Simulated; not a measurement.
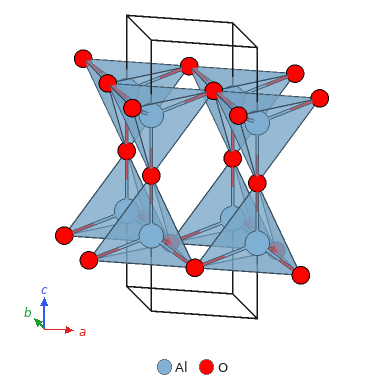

System: Al₂O₃, space group P-3m1 (No. 164). The picture shows the cell.

Starting cell:
```yaml
crystal:
  lattice:
    - [3.01748, 0.00000, 0.00000]
    - [-1.50874, 2.61322, 0.00000]
    - [0.00000, 0.00000, 7.57464]
  atoms:
    - { symbol: Al, position: [0.00000, 0.00000, 0.72205] }
    - { symbol: Al, position: [0.00000, 0.00000, 0.27795] }
    - { symbol: O, position: [0.00000, 0.00000, 0.50000] }
    - { symbol: O, position: [0.66667, 0.33333, 0.80055] }
    - { symbol: O, position: [0.33333, 0.66667, 0.19945] }
```

How it was computed, with an electronic-structure code: Born effective charges by linear response at the zone centre, in units of the proton charge, Cartesian axes of the given cell; plane-wave DFT, no spin polarisation. Level: PBE.

```csv
setting,value
k mesh,10×10×4
occupations,fixed
potentials,built-in PAW
wave cutoff,420 eV
density cutoff,1680 eV
program settings,"xc grid level 2, xc grid task dfpt_response"
```

Predict the mean Born effective charge of each atom. The cases: Al 1; Al 2; O 1; O 2; O 3.

Al 1 and Al 2 share the largest size, 2.59 e, and the charges add up to 0.00 e. O 2 and O 3 are equally anisotropic; for O 2: its diagonal components run from −2.00 to −1.28 e.

| atom | mean Born effective charge (e) | Born charge xx (e) | Born charge zz (e) |
| --- | --- | --- | --- |
| Al 1 | 2.59 | 2.748 | 2.279 |
| Al 2 | 2.59 | 2.748 | 2.279 |
| O 1 | −1.66 | −1.498 | −1.993 |
| O 2 | −1.76 | −1.999 | −1.282 |
| O 3 | −1.76 | −1.999 | −1.282 |

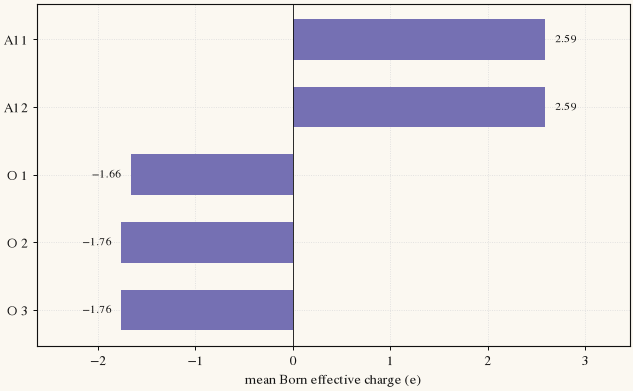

Run time: a run of the PBE phonon calculation behind this took 1.7 min of wall time on one thread of Intel Xeon at 2.3 GHz, with a peak memory of 0.9 GiB. Launch command: `dft run input.yaml --threads 1 --pin off --max-ram 3584MiB --backend cpu --events-out ev --progress --plain --runs-dir out`. The host was shared, and the program was a development build.
